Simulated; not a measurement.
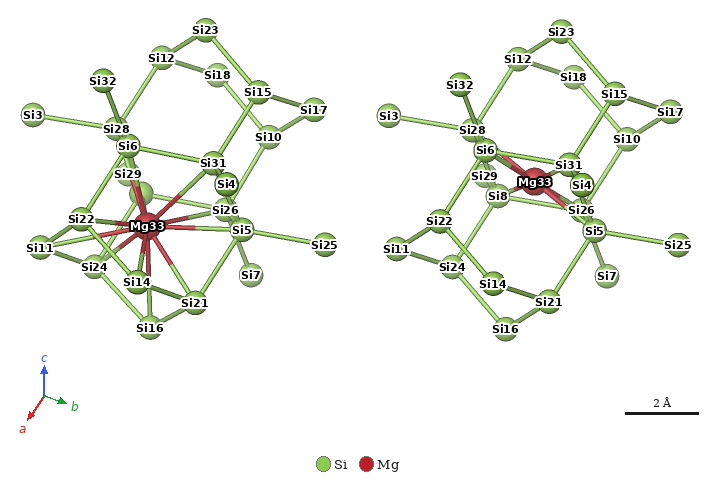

Two geometries of a defect cell of composition MgSi$_{32}$ (cell charge +2), drawn at one scale. One is the start of a relaxation, the other its converged end. The picture is a ball-and-stick view of the atoms within 5.0 Å of the atom that moves most (axes of the conventional cell (2 times the calculation's cell) (origin shifted)), seen from a free direction. Lengths and directions refer to the drawn axes.

The calculation used an electronic-structure code, DFT PBE, scalar-relativistic, plane waves, PAW. (plane-wave cutoff 420 eV; k-point mesh 2 × 2 × 2; occupations gaussian; smearing width 0.02 eV; mesh shifted by (0.5, 0.5, 0.5); no spin polarisation; atoms relaxed in a fixed cell; force threshold 0.02 eV/Å; at most 60 steps)

### Which one is relaxed?

The left one is the relaxed one. Case: Mg interstitial, charge +2, atoms relaxed. Over 11 accepted moves (12 points after the start) the energy falls by 3.381 eV per cell of the calculation. The largest force component goes from 3.9 to 0.0074 eV/Å. 1 step only repeated the SCF at the same geometry. The atom that moves furthest is Mg33 (1.54 Å along +a). Largest moves by element: Mg 1.54 Å, Si 0.13 Å. The cell stays as it was. Some distances before and after: Si11–Mg33 4.231 → 2.990 Å, Si16–Mg33 4.181 → 2.990 Å, Si22–Mg33 3.601 → 2.624 Å, Si21–Mg33 3.542 → 2.625 Å. New near contacts form: Si11–Mg33 (4.23 → 2.99 Å), Si14–Mg33 (4.23 → 2.99 Å), Si16–Mg33 (4.18 → 2.99 Å). Among the angles between lasting bonds that change: Si6–Mg33–Si26 179.3° → 110.8°, Si5–Mg33–Si28 177.0° → 110.4°, Si21–Si5–Mg33 100.3° → 62.2°. The run took 2.9 min on 4 threads of Arm Neoverse V1, on a shared host, peak memory 1.5 GiB.

Limits of the set-up: the cell is charged, on a uniform background, and energies carry no finite-size correction.
